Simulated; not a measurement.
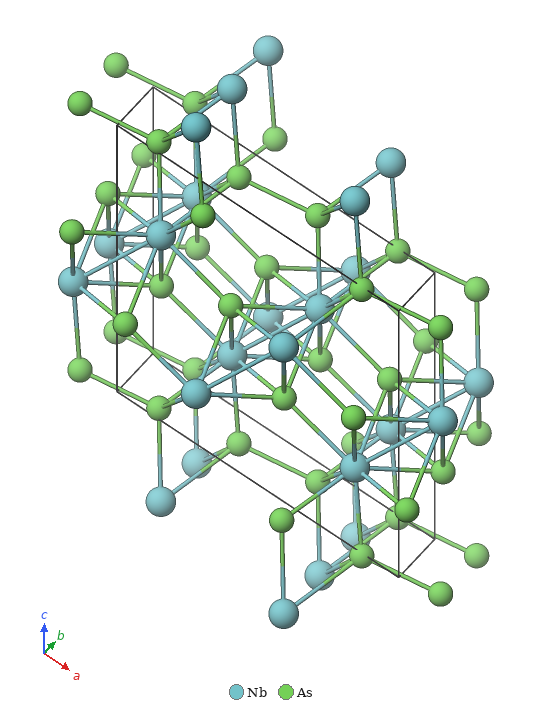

The image is a ball-and-stick drawing of a crystal, viewed slightly off an axis. The conventional unit cell is outlined; an atom on or near a face, edge or corner is repeated at each equivalent position. Bonded atoms from the next cells complete the picture. Cell: a = 9.357 Å, b = 3.382 Å, c = 7.792 Å, α = 90.00°, β = 119.46°, γ = 90.00°.

Summary of the structure:

- The compound is NbAs₂.
- The space group is C2 (No. 5); the lattice is base-centred monoclinic.
- The cell comprises 4 formula units: 4 Nb, 8 As.
- Numbers of bonded neighbours, as drawn: Nb 9 and As 4 to 5 (mean 4.5). Some metal-metal contacts may not be counted.

The initial geometry was a structure as deposited in the Crystallography Open Database. Earlier steps of the study may have refined or changed the cell and positions. It was set up as input for a calculation with the program.

Run time: the PBE single point behind this (6 atoms in its input) lasted 0.28 s of wall time on one thread of Intel Xeon at 2.5 GHz (Skylake/Cascade Lake), with a peak memory of 0.088 GiB. The host was shared with other jobs. The program was a development build.
